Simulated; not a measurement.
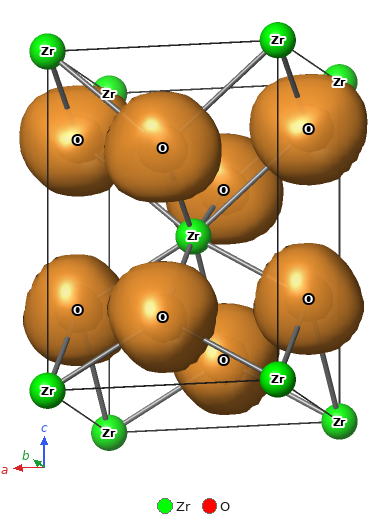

Figure 1: ZrO2. Isosurface of the electron localisation function at 0.7 (orange), seen at an oblique angle. Core shells and regions of very low density are left out. Sticks mark near contacts.

Space group P4₂/nmc; a cell that goes back to a database of computed crystals (as listed there, or changed since), not necessarily the ambient phase; started from the database structure prototype, which need not be the ambient phase.

Level of theory: DFT, r2SCAN+rVV10, plane waves, PAW.

Core electrons are frozen (PAW), and the valence fields are smoothed inside the atomic spheres.

```xyz
6
Lattice="3.5939 0.0000 0.0000 0.0000 3.5939 0.0000 0.0000 0.0000 5.2027" Properties=species:S:1:pos:R:3 pbc="T T T"
Zr    0.0000    0.0000    0.0000
Zr    1.7969    1.7969    2.6013
O     0.0000    1.7969    1.5641
O     0.0000    1.7969    4.1654
O     1.7969    0.0000    3.6386
O     1.7969    0.0000    1.0373
```

Identify the bonds, lone pairs and shells in this picture.

The ELF exceeds this value in four regions wrapped around O (the valence shell of each), counted in one cell of 6 atoms. Regions shared between cells count once.

Values along some short contacts:
Zr–O (2.07 Å): the ELF peaks at about 0.85 in the valence shell of O, 0.6 Å from its nucleus, and drops to about 0.25 between the two atoms; no localised pair shows between them. Zr–O (2.38 Å): the ELF is about 0.10 at the midpoint (no localised pair shows between them).

Does the calculation make it a metal, or give it a gap?

It is gapped, with a Kohn–Sham gap of 4.6 eV at the computed k-points, an upper bound to the gap of this method.

Run time: the r2SCAN+rVV10 relaxation behind this (6 atoms in its input) took 29 s (wall time) on 2 threads of Arm Neoverse V2, with a peak memory of 0.58 GiB. Command: `dft run input.yaml --threads 2 --pin off --max-ram 2211MiB --backend cpu --events-out ev --progress --plain --runs-dir out`. The host was shared, and the program was a development build.
